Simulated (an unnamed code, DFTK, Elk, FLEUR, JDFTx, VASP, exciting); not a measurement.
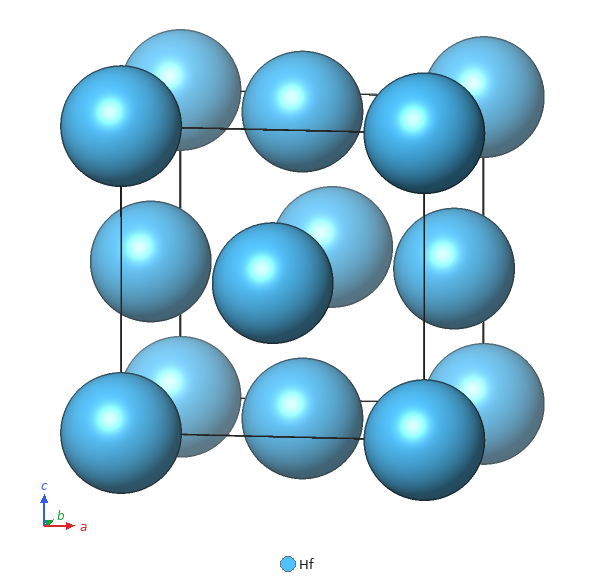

Hf, face-centred cubic (Cu type), space group Fm-3m (No. 225), a = 4.440 Å, b = 4.440 Å, c = 4.440 Å, α = 90.00°, β = 90.00°, γ = 90.00° (21.88 Å³/atom). Drawn in the spheres-only manner and seen slightly off an axis. The lines enclose the conventional unit cell; boundary atoms appear with their images. The cell is a structure as deposited in the Crystallography Open Database. This isn't the form of Hf at room conditions, which is hcp.

The cell was scaled uniformly, at fixed shape and fractional positions, in eight programs or potential sets. Alike in all runs: functional PBE; k mesh 10 × 10 × 10 on the run's cell of 1 atom; occupations fermi-dirac, width 0.05 eV; no spin polarisation; no spin-orbit coupling.

Energies from VASP (PBE potentials, release 64 Hf_pv):

| volume (Å³/atom) | E − E(lowest point) (meV/atom) |
| --- | --- |
| 20.569 | 56.61 |
| 21.007 | 31.84 |
| 21.444 | 14.59 |
| 21.882 | 4.20 |
| 22.320 | 0.00 |
| 22.757 | 1.43 |
| 23.195 | 7.95 |

Fit a third-order Birch-Murnaghan equation of state to these points.

Answer. V0 = 22.42 Å³/atom (a0 = 4.476 Å), B0 = 103 GPa and B0′ = 4.0. V0 lies 2.5 % above the volume of the cell as given.

The same fit in all programs:

```tsv
program	V0 (Å³/atom)	a0 (Å)	B0 (GPa)	B0′
VASP (PBE potentials, release 64 Hf_pv)	22.42	4.476	103	4.0
unnamed-code LAPW (all-electron)	22.52	4.483	101	4.0
JDFTx (PseudoDojo 0.5 standard)	22.53	4.483	103	4.0
exciting (all-electron)	22.49	4.481	101	3.9
DFTK (PseudoDojo 0.4.1 standard)	22.53	4.483	103	4.0
Elk (all-electron)	22.51	4.482	101	4.1
unnamed code (unnamed-code PAW soft_1)	22.51	4.482	101	4.0
FLEUR (all-electron)	?	?	?	?
```

What does FLEUR (all-electron) give?

Answer. V0 = 22.51 Å³/atom, a0 = 4.482 Å, B0 = 100 GPa and B0′ = 4.4. The other rows span 22.42 to 22.53 Å³/atom and 101 to 103 GPa.

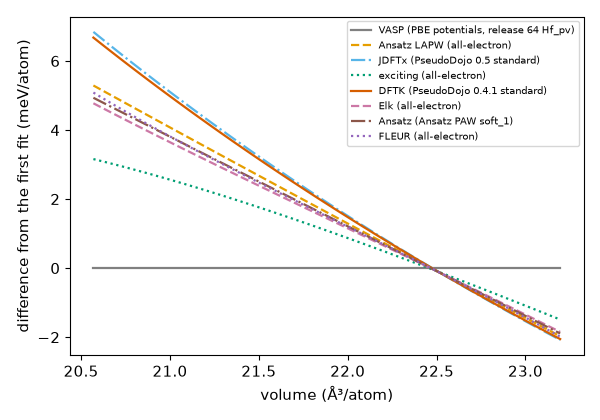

Each fitted curve, counted from its own minimum, less that of VASP (PBE potentials, release 64 Hf_pv). With one functional throughout, the spread comes from potentials, basis sets and numerical settings; B0′ is uncertain by a few tenths over so narrow a range.

Wall-clock times, where recorded: PBE equation of state in the unnamed code (2 runs), 8.7 to 56 s each on one thread. They ran on various Arm Neoverse and Intel Xeon processors. Each time covers all that its run computed. The hosts were shared, so the times are rough. The unnamed code was a development build.
